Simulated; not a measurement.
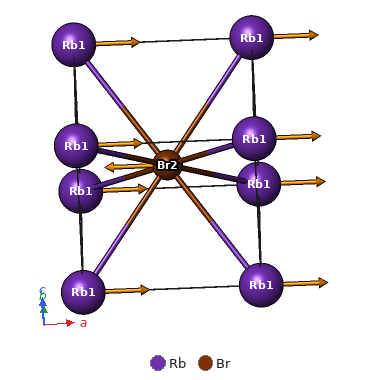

The system is RbBr (Pm-3m, No. 221; 2 atoms in the cell); the picture shows the reference structure; orange arrows give the pattern of the mode. The energy is mapped over a normal mode and a strain (zone-centre modes of the 2-atom cell of this scan) (x, y and z along the cube axes). Coordinates scanned: (1) amplitude of mode 4 (75 cm⁻¹), largest displacement in the unstrained cell; (2) equal normal strain along x and y. Nothing is relaxed (the pattern is fixed in fractional coordinates). The grid has 11 × 7 points; 42 points were computed and 35 follow by symmetry. Points are written as (first, second). All energies are given in meV per cell relative to the lowest grid point. These are results of DFT PBEsol, scalar-relativistic, plane waves, PAW, not measurements. Settings: cutoff 420 eV, k-mesh 6×6×6, gaussian smearing 0.05 eV, no spin polarisation.

Its coordinates:

```
CELL_PARAMETERS angstrom
4.07017 0.00000 0.00000
0.00000 4.07017 0.00000
0.00000 0.00000 4.07017
ATOMIC_POSITIONS crystal
Rb 0.00000 0.00000 0.00000
Br 0.50000 0.50000 0.50000
```

The input of one point:

```yaml
crystal:
  lattice:
    - [4.070168854, 0.0, 0.0]
    - [0.0, 4.070168854, 0.0]
    - [0.0, 0.0, 4.070168854]
  atoms:
    - { symbol: Rb, position: [0.0, 0.0, 0.0] }
    - { symbol: Br, position: [0.5, 0.5, 0.5] }
basis:
  ecutwfc: 420
kpoints:
  mp_grid: { grid: [6, 6, 6] }
hamiltonian:
  xc: pbesol
scf:
  occupations: { method: gaussian, width: 0.05 }
output:
  forces: true
  stress: true
  eigenvalues: true
  write_density: true
  write_potential: true
  elf: true
  volumetric_format: npy
```

Range: amplitude of mode 4 (75 cm⁻¹), largest displacement in the unstrained cell from −0.432 to 0.432 Å; equal normal strain along x and y from −4.00 to 4.00 %.

Question: What will the energy surface look like?

Answer: The lowest grid point is at (0.000 Å, 0.00 %). It is the only kind of minimum in the scanned range. The highest grid point, (−0.432 Å, −4.00 %), lies 465 meV above the lowest. The gap on the k-mesh is 4.0 eV at the lowest point and runs from 3.7 to 4.3 eV over the map.

```tsv
second ↓, first →	−0.432	−0.346	−0.259	−0.173	−0.086	0.000	0.086	0.173	0.259	0.346	0.432
4.00	239	157	96	56	33	26	33	56	96	157	239
2.67	259	165	95	48	21	12	21	48	95	165	259
1.33	285	180	100	45	13	3	13	45	100	180	285
0.00	318	201	111	49	12	0	12	49	111	201	318
−1.33	358	230	130	59	18	4	18	59	130	230	358
−2.67	407	266	156	77	31	15	31	77	156	266	407
−4.00	465	311	190	103	52	35	52	103	190	311	465
```

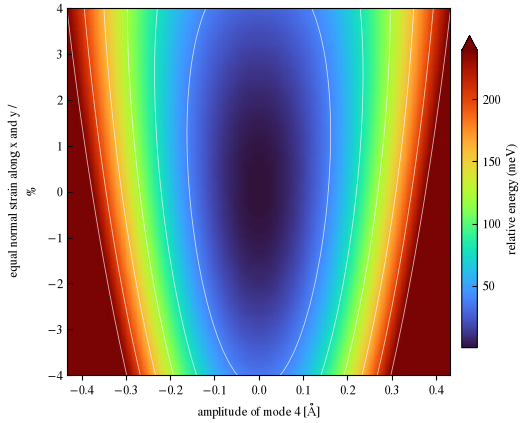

The picture shows a smooth colour map with a few white contour lines, one colour for all values above the top of the scale. Between grid points the surface is interpolated.

Each point was launched as `dft run input.yaml --threads 1 --pin off --max-ram 2048MiB --backend cpu --events-out ev --progress --plain --runs-dir out`. The whole map (42 points run) took 2.1 min on 1 thread of Intel(R) Xeon(R) Platinum 8488C (Sapphire Rapids), with other jobs on the host.
